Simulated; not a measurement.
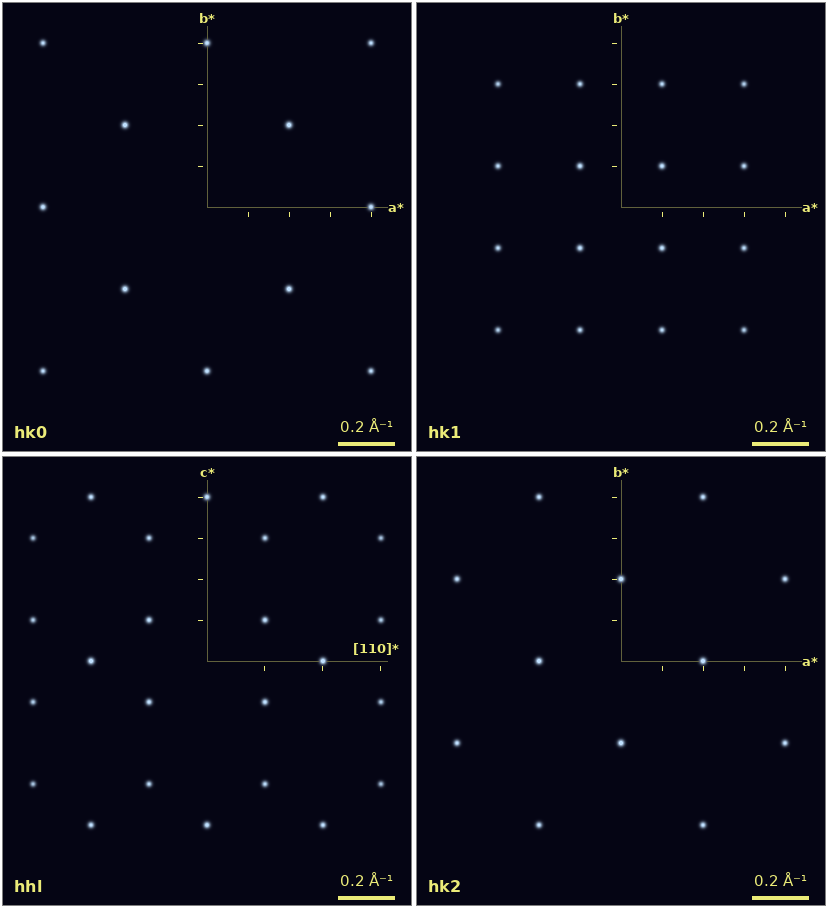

Simulated precession-type sections (X-rays; kinematic intensities, B = 0.5 Å²). The ticks mark integer indices of the conventional cell.

The compound is Sn. Structure: coordinates from a relaxation with DFT, revPBE, plane waves (420 eV) with PAW, scalar-relativistic.

### Read the reciprocal cell and give the direct cell.

a* = 0.149, b* = 0.149, c* = 0.149 Å⁻¹; the cell is cubic with a = 6.71 Å.

### Which reflection conditions do the layers show?

Reflections are present only under these conditions. hkl: h + k = 2n, h + l = 2n; hk0: h = 2n, h + k = 4n; hhl: h + l = 2n; h00: h = 4n. The lattice is face-centred (F). Further gaps, such as 2 2 2, 4 4 2, come from atoms on special positions, not from the group's general conditions.

### Which space groups fit?

The intensities have Laue symmetry m-3m (the hk0 layer shows 4mm, hk1 shows 4mm). With these conditions only Fd-3m (No. 227) fits.

A run of the revPBE relaxation behind this (2 atoms in its input) needed 2.6 s on 4 threads (processor not recorded). The program was a development build.
